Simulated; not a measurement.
## Run report: Ru₆H, single-point calculation

- system: Ru₆H (slab, 7 atoms in the cell)
- method: DFT, PBE, dispersion d3bjatm, plane waves, PAW, PAW set soft_1, no spin polarisation

The structure derives from an entry of the Crystallography Open Database. Figures and captions count atoms from 1; the log counts them from 0 in places.

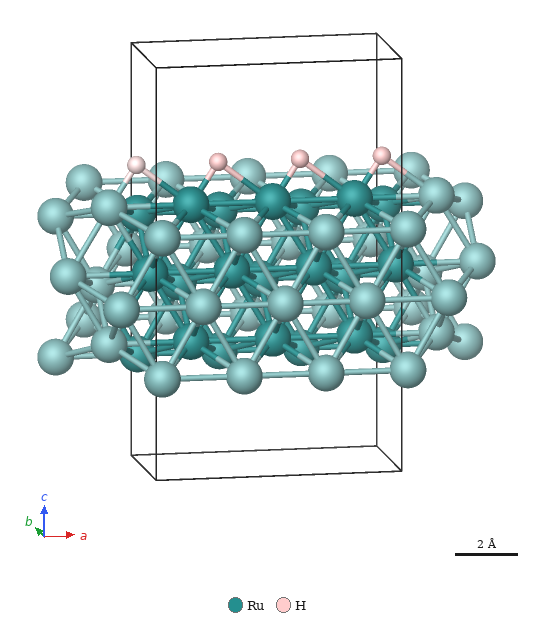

*The structure as given in the input (ball-and-stick view of the 3 × 1 repeat of the cell, with the vacuum cut short, seen slightly off an axis; neighbours outside the cell are drawn fainter).*

Input:
```yaml
crystal:
  lattice:
    - [2.7197977462, 0.0, 0.0]
    - [0.0, 4.296659764, 0.0]
    - [0.0, 0.0, 20.8383397922]
  atoms:
    - { symbol: Ru, position: [0.0, 0.75, 0.1919538716] }
    - { symbol: Ru, position: [0.5, 0.25, 0.2296314404] }
    - { symbol: Ru, position: [0.5, 0.75, 0.3049865779] }
    - { symbol: Ru, position: [0.0, 0.25, 0.3407382308] }
    - { symbol: Ru, position: [0.0, 0.75, 0.416857509] }
    - { symbol: Ru, position: [0.5, 0.25, 0.4481326193] }
    - { symbol: H, position: [0.8333333333, 0.25, 0.514627842] }
basis:
  ecutwfc: 420
kpoints:
  mp_grid: { grid: [10, 6, 1] }
hamiltonian:
  xc: pbe
  pseudopotentials: { kind: paw, paw: { folder: soft_1 } }
  dispersion: d3bjatm
scf:
  occupations: { method: gaussian, width: 0.1 }
output:
  forces: true
  eigenvalues: true
efield:
  axis: 3
  dipole_correction: true
  ramp_width: 0.04
```

Run on 4 threads of Intel Xeon (Granite Rapids), 32 GiB of memory available, shared host.

Launch command:
```bash
dft run input.yaml --threads 4 --pin off --max-ram 12288MiB --backend cpu --events-out ev --progress --plain --runs-dir out
```

Log:
```
Engine: dft, x86_64-unknown-linux-gnu
Pseudopotentials: kind: paw
Pseudopotential: Ru, paw, valence charge 16, recommended cutoff 420 eV (normal), [file]
Pseudopotential: H, paw, valence charge 1, recommended cutoff 420 eV (normal), [file]
Functional definition: PBE
  parameter kappa = 0.804
  parameter beta = 0.06672455060314922
  exchange = pbe_x(kappa = kappa, mu = beta*pi^2/3)
  correlation = pbe_c(beta = beta)
Crystal: 7 atoms, lattice volume = 243.518 Å³
Basis set: ecut = 420 eV, 4775 PW (Γ), exchange–correlation on 40×60×288 points (8 copies of the dense FFT grid, shifted against one another)
Bands: 59, of which v1, the nominal top of the filled ones, is band 49 counted from 1 (48 counted from 0)
Symmetry: 2 space group operations
Space group: Pm (ITA 6), of the structure as read, at distance tolerance 6.2e-5 Å
k-points: 24 of 60 (time reversal used)
Non-local potential: Ru, projectors of the file, l = 0: 3, l = 1: 2, l = 2: 2, l = 3: 1
Non-local potential: H, projectors of the file, l = 0: 2, l = 1: 1
PAW form: soft (Blöchl's): semilocal exchange-correlation on the pseudo side does not see the compensation charge
PAW one-centre angular grid: Ru, 590 points (default); XC on 64 Gauss nodes
PAW one-centre angular grid: H, 110 points (default); XC on 64 Gauss nodes
Initial density: superposition of atomic densities (neutral atoms: chi_scale 0, normalization atom)
Initial wavefunctions: pseudopotential atomic-orbital guess
Functional: x = pbe(κ = 0.804, μ = 0.2195149727645171), c = pbe(β = 0.06672455060314922)
SCF iter   1: F=—  HF=-35290.707517 eV  |F-HF|=—  |Δ(HF+E_count)|=         —  Δρ=7.09e-2  dr2=2.12e1  ethr=3.10e-3  p=-0.000 e·Å  D=-3.38e-7 V/Å  ΔV_dip=0.00 eV  dr2_dipole=4.07e0  V_vac-E_F(+/−)=5.92/5.92 eV  ⟨swp⟩=9.0  Hψ=6253  notcnv=0
efield: sawtooth ramp at fractional position 0.8333 (placed from the atoms, in the widest stretch of the axis that holds none; the zero of the levels goes with the place), width 0.0400; the density the first Hamiltonian is built on has a dipole p = -0.000 e·Å; the dipole correction subtracts the counter field D = -3.38e-7 V/Å, which shifts the + side's vacuum level by +0.00 eV against the − side's; the planar-averaged density in the ramp window peaks in size at 2.4e-6 e/Å³
preconditioner: auto → LDOS  [metal: Δε(μ)=0.036 eV  Ē_g=4.995 eV  σ=0.100 eV  W_gap=0.20  n_scr=46 (ndim 8)  ℏωp=16.7 eV  f_vac=0.566  D(μ)=6.66/eV (n_scr^D=36)  β→1.0]
SCF iter   2: F=—  HF=-35291.089410 eV  |F-HF|=—  |Δ(HF+E_count)|=   3.82e-1  Δρ=7.15e-2  dr2=2.27e1  ethr=3.10e-3  p=-0.118 e·Å  D=-8.80e-2 V/Å  ΔV_dip=1.83 eV  dr2_dipole=4.10e0  V_vac-E_F(+/−)=6.21/4.38 eV  ⟨swp⟩=3.9  Hψ=3894  notcnv=0  defer=51
SCF iter   3: F=—  HF=-35286.734133 eV  |F-HF|=—  |Δ(HF+E_count)|=    4.36e0  Δρ=6.03e-3  dr2=2.84e-1  ethr=3.10e-3  p=-0.048 e·Å  D=-3.55e-2 V/Å  ΔV_dip=0.74 eV  dr2_dipole=1.04e-1  V_vac-E_F(+/−)=5.78/5.04 eV  ⟨swp⟩=3.1  Hψ=3571  notcnv=0  defer=52
SCF iter   4: F=—  HF=-35286.721773 eV  |F-HF|=—  |Δ(HF+E_count)|=   1.24e-2  Δρ=2.67e-3  dr2=2.09e-2  ethr=2.93e-4  p=-0.056 e·Å  D=-4.17e-2 V/Å  ΔV_dip=0.87 eV  dr2_dipole=1.34e-4  V_vac-E_F(+/−)=5.69/4.82 eV  ⟨swp⟩=2.0  Hψ=2277  notcnv=0  defer=52
SCF iter   5: F=—  HF=-35286.719155 eV  |F-HF|=—  |Δ(HF+E_count)|=   2.62e-3  Δρ=7.82e-4  dr2=4.34e-3  ethr=2.15e-5  p=-0.056 e·Å  D=-4.17e-2 V/Å  ΔV_dip=0.87 eV  dr2_dipole=5.13e-4  V_vac-E_F(+/−)=5.66/4.79 eV  ⟨swp⟩=3.0  Hψ=2727  notcnv=0  defer=52
SCF iter   6: F=—  HF=-35286.719348 eV  |F-HF|=—  |Δ(HF+E_count)|=   1.94e-4  Δρ=4.32e-4  dr2=5.64e-4  ethr=4.47e-6  p=-0.057 e·Å  D=-4.22e-2 V/Å  ΔV_dip=0.88 eV  dr2_dipole=5.95e-5  V_vac-E_F(+/−)=5.66/4.78 eV  ⟨swp⟩=2.0  Hψ=1931  notcnv=0  defer=52
SCF iter   7: F=—  HF=-35286.719585 eV  |F-HF|=—  |Δ(HF+E_count)|=   2.36e-4  Δρ=8.11e-5  dr2=5.90e-5  ethr=5.81e-7  p=-0.057 e·Å  D=-4.26e-2 V/Å  ΔV_dip=0.89 eV  dr2_dipole=2.60e-5  V_vac-E_F(+/−)=5.64/4.76 eV  ⟨swp⟩=2.3  Hψ=2094  notcnv=0  defer=52
SCF iter   8: F=—  HF=-35286.719544 eV  |F-HF|=—  |Δ(HF+E_count)|=   4.03e-5  Δρ=3.34e-5  dr2=9.78e-6  ethr=6.08e-8  p=-0.058 e·Å  D=-4.29e-2 V/Å  ΔV_dip=0.89 eV  dr2_dipole=4.59e-6  V_vac-E_F(+/−)=5.64/4.75 eV  ⟨swp⟩=2.2  Hψ=2150  notcnv=0  defer=52
SCF iter   9: F=—  HF=-35286.719548 eV  |F-HF|=—  |Δ(HF+E_count)|=   3.33e-6  Δρ=1.06e-5  dr2=6.00e-7  ethr=1.01e-8  p=-0.058 e·Å  D=-4.31e-2 V/Å  ΔV_dip=0.90 eV  dr2_dipole=6.72e-8  V_vac-E_F(+/−)=5.64/4.75 eV  ⟨swp⟩=2.0  Hψ=1813  notcnv=0  defer=52
SCF iter  10: F=-35286.719548 eV  HF=-35286.719548 eV  |F-HF|=3.20e-8  |Δ(HF+E_count)|=   2.83e-7  Δρ=3.79e-6  dr2=7.10e-8  ethr=1.03e-10  p=-0.058 e·Å  D=-4.32e-2 V/Å  ΔV_dip=0.90 eV  dr2_dipole=3.68e-9  V_vac-E_F(+/−)=5.64/4.75 eV  ⟨swp⟩=15.2  Hψ=7150  notcnv=0
SCF 1 converged in 10 iterations: F = -35286.719548 eV  dr2 = 7.10e-8
  greatest PAW one-centre occupation: 1.000 electrons in one spin orbital (limit 2), on the Ru atom at site 5 (counted from 0), in its partial waves of l = 0
```

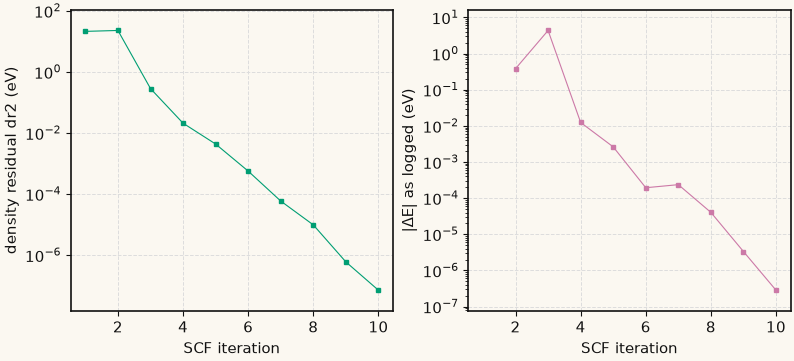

*Convergence of the self-consistent field: density residual dr2 and size of the energy change against the SCF iteration.*

The residual falls almost steadily, with no more than small rises.

```
SCF converged after 10 iterations
Free energy (F): -35286.719548 eV
Harris-Foulkes:  -35286.719548 eV  (|F-HF|=3.20e-8)
Internal energy: -35286.680072 eV  (E = F + TS)
E sigma→0 (E₀):  -35286.699810 eV
Entropy (-TS):   -0.039476 eV (-5.639 meV/atom)
Fermi energy:    4.449503 eV
Dipole field:    D = -0.043090 V/Å  (p = -0.057988 e·Å, saw-weighted, corrected)
Work function:   Φ+ = 5.6437 eV   Φ− = 4.7458 eV
Levels:          The Fermi level and band energies are counted from a zero that moves with the ramp; work functions are not
--- Per-component energies (eV) ---
  E_band       = -2128.739738
  E_kinetic    = 2764.389573
  E_local      = -121376.511716  (includes V_loc(G=0)·N_el)
  E_nonlocal   = 2482.450152
  E_hartree    = 58507.669114
  E_xc         = -1022.547362
  E_vxc        = -1292.642787  (∫ρ·V_xc dr)
  E_paw        = -21011.111547  (= ΣΔE_a)
  E_vpaw       = -1719.205731  (= ΣTr[D̂ρ^β])
  E_aug_tail   = 0.002875  (compensation charges beyond the density's cutoff)
  E_efield     = 0.001249  (sawtooth field / dipole correction)
  E_vefield    = -2.545590  (∫n·V_field dr)
  E_ewald      = 44371.453263
  E_disp       = -2.475674  (pairwise vdW)
  E_smearing   = -0.039476  (= −TS)
  E_closure    = 0.000000  (closes the sum)
  Σ components = -35286.719548   (vs F -35286.719548, Δ=0.00e0)
--- Forces (eV/Å), atoms counted from 1 ---
  atom   1  Ru     0.02271365     0.00000000     1.20200861
  atom   2  Ru    -0.05295390     0.00000000    -0.52225441
  atom   3  Ru    -0.01292924     0.00000000    -0.02614921
  atom   4  Ru    -0.46521465     0.00000000    -0.97913240
  atom   5  Ru     0.15341630     0.00000000    -0.34694705
  atom   6  Ru    -0.37761541     0.00000000     0.71201363
  atom   7  H      0.73258250     0.00000000    -0.03959428
  max |Σ_I F_I| component: 5.51e-5 eV/Å
--- Band table (eV; the first three rows and the last of 24) ---
  k-point 0: bands = ["-68.7055", "-68.5551", "-68.4319", "-68.4153", "-68.2123", "-68.0934", "-39.1076", "-38.8597", "-38.7869", "-38.7104", "-38.6307", "-38.5018", "-38.3418", "-38.2589", "-38.2415", "-38.2071", "-38.1967", "-38.1640", "-38.0777", "-38.0198", "-37.9337", "-37.8845", "-37.8787", "-37.7853", "-2.8966", "-1.6997", "-1.4677", "-0.9773", "-0.9147", "-0.5833", "-0.4729", "0.5873", "1.1843", "1.5522", "1.6766", "1.7621", "2.2304", "2.2782", "2.3710", "2.4312", "2.7125", "2.7814", "2.8499", "2.9476", "3.0207", "3.0920", "3.2399", "3.6348", "3.8868", "3.9990", "4.0624", "4.4292", "5.5483", "5.6184", "5.9026", "5.9808", "6.3192", "6.4837", "7.0813"]
  k-point 1: bands = ["-68.6948", "-68.5636", "-68.4286", "-68.4117", "-68.2190", "-68.0965", "-39.0593", "-38.8969", "-38.8141", "-38.6586", "-38.5449", "-38.4852", "-38.3779", "-38.2723", "-38.2650", "-38.1960", "-38.1871", "-38.1560", "-38.0840", "-38.0218", "-37.9497", "-37.9218", "-37.9107", "-37.7930", "-2.6233", "-1.6210", "-1.3813", "-1.1500", "-0.8858", "-0.4792", "0.1234", "0.5927", "1.1438", "1.3521", "1.6567", "1.7504", "1.7796", "2.0100", "2.1645", "2.3200", "2.3954", "2.6051", "2.7940", "2.8802", "3.2668", "3.4305", "3.7908", "4.0319", "4.0969", "4.1476", "4.3346", "4.6824", "5.4130", "5.5462", "5.7843", "5.8487", "6.1384", "6.1940", "6.2566"]
  k-point 2: bands = ["-68.6659", "-68.5888", "-68.4213", "-68.4029", "-68.2337", "-68.1027", "-38.9945", "-38.8937", "-38.8167", "-38.5791", "-38.4411", "-38.4251", "-38.3917", "-38.3247", "-38.3152", "-38.2376", "-38.1580", "-38.1353", "-38.0957", "-38.0357", "-37.9997", "-37.9878", "-37.9678", "-37.8093", "-1.9319", "-1.5272", "-1.1855", "-0.9764", "-0.6832", "-0.1953", "0.2040", "0.5202", "0.7375", "1.1413", "1.4072", "1.6033", "1.7677", "1.9418", "2.0743", "2.3137", "2.4206", "2.4624", "2.7891", "2.9632", "3.3668", "3.7840", "3.9682", "4.1968", "4.2641", "4.2887", "4.7923", "4.8268", "5.0745", "5.4371", "5.5615", "5.5769", "5.8436", "5.9288", "6.1774"]
  k-point 23: bands = ["-68.5772", "-68.5623", "-68.3720", "-68.3506", "-68.1953", "-68.0572", "-39.0878", "-39.0808", "-38.9569", "-38.8589", "-38.7522", "-38.7180", "-38.4442", "-38.4260", "-38.3938", "-38.3906", "-38.2325", "-38.2187", "-38.1621", "-38.1101", "-38.0801", "-38.0215", "-37.9897", "-37.9671", "-1.3096", "-1.2383", "-1.0472", "-1.0209", "-0.4619", "-0.4599", "-0.1636", "0.3388", "0.3774", "0.6177", "0.7055", "1.2366", "2.2788", "2.6303", "2.9232", "2.9729", "2.9850", "3.2723", "3.4313", "3.5575", "3.6351", "4.4295", "4.8743", "4.9832", "5.3654", "5.5741", "5.7143", "5.8358", "6.1537", "6.1927", "6.5142", "7.7755", "8.4656", "8.5830", "8.8407"]
```

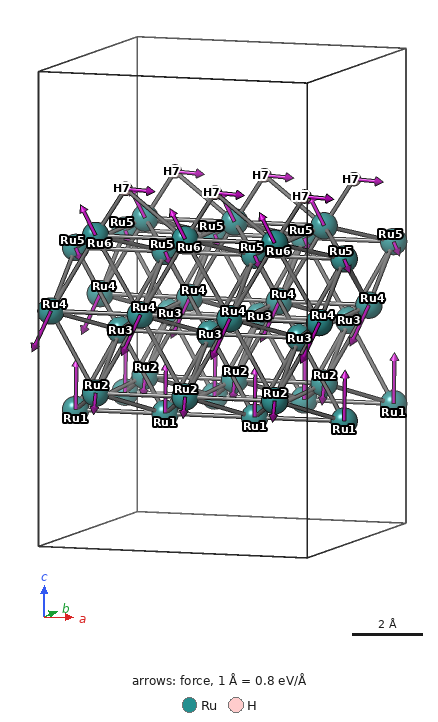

*Forces on the atoms as pink arrows (ball-and-stick view of the 3 × 2 repeat of the cell, with the vacuum cut short, seen slightly off an axis; atoms are numbered from 1 in the order of the input); the smallest are left out.*

The largest act on Ru1 (1.20 eV/Å); Ru4 (1.08 eV/Å); Ru6 (0.81 eV/Å); H7 (0.73 eV/Å), among others. The geometry is not a stationary point of this energy.

Results in brief:

- outcome: converged
- electrons treated: 97
- free energy: −35286.7195 eV
- Fermi energy: 4.450 eV
- gap on the k-point mesh: none (metallic)
- largest force (length of the vector): 1.202 eV/Å
- wall time: 3.8 s (CPU time 14 s)
- peak memory: 0.76 GiB

Settings chosen away from the usual ones: hamiltonian.dispersion set to d3bjatm.
